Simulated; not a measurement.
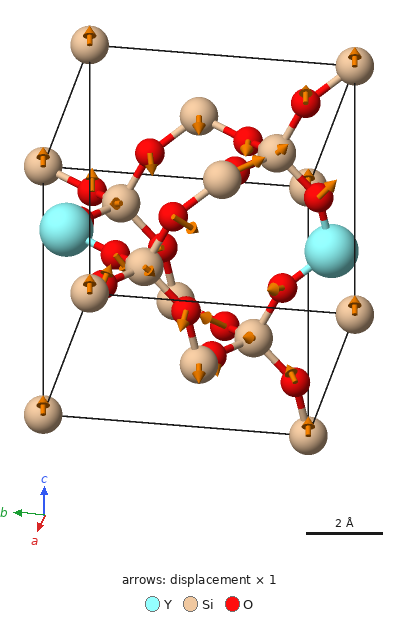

A relaxation of a defect cell of composition YSi₇O₁₆. The starting structure is drawn; orange arrows show the displacements, at their true length.

A ball-and-stick model of the cell of the calculation, seen from a free direction.

Method: DFT PBE, scalar-relativistic, plane waves, PAW.

Input file:
```yaml
crystal:
  lattice:
    - [-5.0262973975, 5.0262973975, 0.0]
    - [5.0262973975, 5.0262973975, 0.0]
    - [0.0, 0.0, -7.3717410235]
  atoms:
    - { symbol: "Y", position: [0.5, 0.0, 0.5], spin: 0.2 }
    - { symbol: Si, position: [1.0, 0.0, 0.0] }
    - { symbol: Si, position: [1.0, 0.5, 0.5] }
    - { symbol: Si, position: [0.5, 0.5, 0.0] }
    - { symbol: Si, position: [0.75, 0.25, 0.25] }
    - { symbol: Si, position: [0.25, 0.25, 0.75] }
    - { symbol: Si, position: [0.25, 0.75, 0.25] }
    - { symbol: Si, position: [0.75, 0.75, 0.75] }
    - { symbol: O, position: [0.5787606955, 0.1712393045, 0.375], spin: 0.2 }
    - { symbol: O, position: [0.0787606955, 0.1712393045, 0.875] }
    - { symbol: O, position: [0.0787606955, 0.6712393045, 0.375] }
    - { symbol: O, position: [0.5787606955, 0.6712393045, 0.875] }
    - { symbol: O, position: [0.6712393045, 0.4212393045, 0.125] }
    - { symbol: O, position: [0.1712393045, 0.4212393045, 0.625] }
    - { symbol: O, position: [0.1712393045, 0.9212393045, 0.125] }
    - { symbol: O, position: [0.6712393045, 0.9212393045, 0.625], spin: 0.2 }
    - { symbol: O, position: [0.8287606955, 0.0787606955, 0.125] }
    - { symbol: O, position: [0.3287606955, 0.0787606955, 0.625], spin: 0.2 }
    - { symbol: O, position: [0.3287606955, 0.5787606955, 0.125] }
    - { symbol: O, position: [0.8287606955, 0.5787606955, 0.625] }
    - { symbol: O, position: [0.9212393045, 0.3287606955, 0.375] }
    - { symbol: O, position: [0.4212393045, 0.3287606955, 0.875] }
    - { symbol: O, position: [0.4212393045, 0.8287606955, 0.375], spin: 0.2 }
    - { symbol: O, position: [0.9212393045, 0.8287606955, 0.875] }
  host:
    lattice:
      - [-2.5131486988, 2.5131486988, 3.6858705117]
      - [2.5131486988, -2.5131486988, 3.6858705117]
      - [2.5131486988, 2.5131486988, -3.6858705117]
    atoms:
      - { symbol: Si, position: [0.0, 0.0, 0.0] }
      - { symbol: Si, position: [0.75, 0.25, 0.5] }
      - { symbol: O, position: [0.375, 0.217478609, 0.342478609] }
      - { symbol: O, position: [0.967478609, 0.625, 0.842478609] }
      - { symbol: O, position: [0.782521391, 0.125, 0.157521391] }
      - { symbol: O, position: [0.875, 0.032521391, 0.657521391] }
basis:
  ecutwfc: 420
  xc_grid: 2
kpoints:
  mp_grid: { grid: [2, 2, 2], shift: [0.5, 0.5, 0.5] }
hamiltonian:
  xc: pbe
scf:
  occupations: { method: gaussian, width: 0.02 }
  lower_state_search: "off"
output:
  forces: true
  stress: false
  eigenvalues: true
  populations: true
  charged_corrections:
    defect_position: [0.5, 0.0, 0.5]
    epsilon: [[3.8795, 0.0, 0.0], [0.0, 3.8795, 0.0], [0.0, 0.0, 4.0911]]
magnetization:
  spin_polarized: true
relax:
  adjacent_minimum: "off"
  f_tol: 0.03
  max_steps: 40
```

Command:
```bash
dft run input.yaml --threads 8 --pin off --max-ram 16384MiB --backend cpu --events-out ev --progress --plain --runs-dir out
```

Atoms of which element are displaced furthest, and by how much?

Answer. Oxygen: up to 1.04 Å, against 0.57 Å for silicon.

What did the optimiser do to the structure, and how much energy did it gain?

Answer. The largest moves, 1.04 Å, are those of O11, O14, O20 and O21. O14 goes roughly along [−1 −1 0]. By element the largest moves are O 1.04 Å, Si 0.57 Å. Y stays in place. The lattice vectors keep their values. Near-neighbour distances that change, for instance: Y1–O16 1.626 → 2.117 Å, Si5–O17 1.626 → 1.651 Å, Si5–O9 1.626 → 1.605 Å, Si2–O10 1.626 → 1.634 Å. Among the angles between lasting bonds that change: Y1–O16–Si8 146.8° → 122.4°, Si3–O21–Si5 146.8° → 153.8°, O11–Si3–O21 111.0° → 105.3°. Over 10 geometry steps the energy falls by 15.217 eV per cell of the calculation. The largest force component goes from 16 to 0.021 eV/Å. Cost: 20 s on 8 threads of Arm Neoverse V2, with other jobs on the host, peak memory 0.72 GiB.

Limits of the set-up: the periodic images lie only 7.1 Å apart, so the values are limited by the cell's size.
